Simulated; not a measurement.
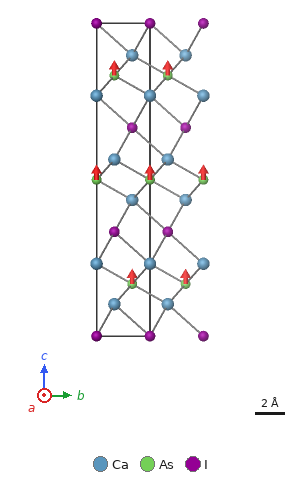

Solid Ca$_{2}$AsI (R-3m): the whole As sublattice is shifted rigidly, along Cartesian [0 0 1], all else fixed. The picture shows the reference cell. The red arrows give the direction of positive displacement. The picture is a ball-and-stick view of the conventional cell (3 times the calculation's cell), repeated 2 × 2 × 1 with one cell outlined, seen along the a axis. Lengths and directions refer to the drawn axes.

Level of theory: DFT LDA, scalar-relativistic, plane waves, PAW. Set-up: plane-wave cutoff 420 eV; k-point mesh 6 × 6 × 6; occupations gaussian; smearing width 0.05 eV; no spin polarisation. Energies (free energies at the smearing named) are counted from the cell as listed in its source, which wasn't relaxed.

The input:
```yaml
crystal:
  lattice:
    - [2.1984991988, 1.2693041043, 7.43]
    - [-2.1984991988, 1.2693041043, 7.43]
    - [0.0, -2.5386082085, 7.43]
  atoms:
    - { symbol: Ca, position: [0.2313, 0.2313, 0.2313] }
    - { symbol: Ca, position: [0.7687, 0.7687, 0.7687] }
    - { symbol: As, position: [0.5, 0.5, 0.5] }
    - { symbol: I, position: [0.0, 0.0, 0.0] }
basis:
  ecutwfc: 420
kpoints:
  mp_grid: { grid: [6, 6, 6] }
hamiltonian:
  xc: lda
scf:
  occupations: { method: gaussian, width: 0.05 }
output:
  forces: true
  stress: true
  eigenvalues: true
```

Command:
```bash
dft run input.yaml --threads 1 --pin off --max-ram 2560MiB --backend cpu --events-out ev --progress --plain --runs-dir out
```

### Predict the energy profile (the displacement: −0.5000, −0.3750, −0.2500, −0.1250, 0.0000, 0.0625, 0.1250, 0.1875, 0.2500, 0.3125, 0.3750, 0.4375, 0.5000 Å).

```csv
displacement (Å),energy change (meV/cell)
−0.5000,561
−0.3750,321
−0.2500,145
−0.1250,36
0.0000,0
0.0625,9
0.1250,36
0.1875,82
0.2500,145
0.3125,225
0.3750,321
0.4375,434
0.5000,561
```

Points that are alike by symmetry were computed once.

The lowest computed point lies at the displacement 0.00 Å (0 meV/cell). The end points stand at 561 meV/cell (−0.50 Å) and 561 meV/cell (0.50 Å). A fit over the points gives a curvature at zero of about 4.7 eV/Å² per cell. The well is symmetric. At the highest point the shortest interatomic distance is 2.71 Å, against 2.92 Å in the reference. The distortion takes the space group from R-3m to R3m.

The computed profile (hollow markers are points alike by symmetry):

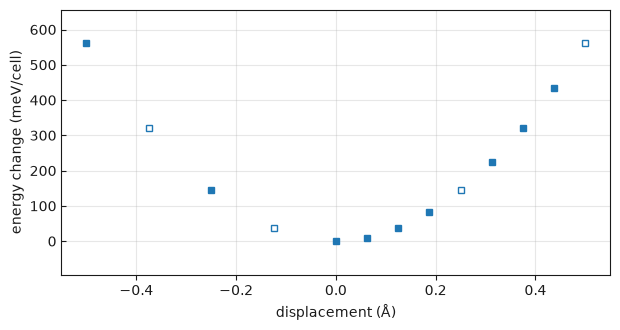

Cost: 9 of the runs behind this (LDA single point; inputs of 4 atoms) needed 6.5 to 16 s of wall time each (median 11 s), on one thread of Arm Neoverse V2. The hosts were shared with other jobs. The program was a development build.
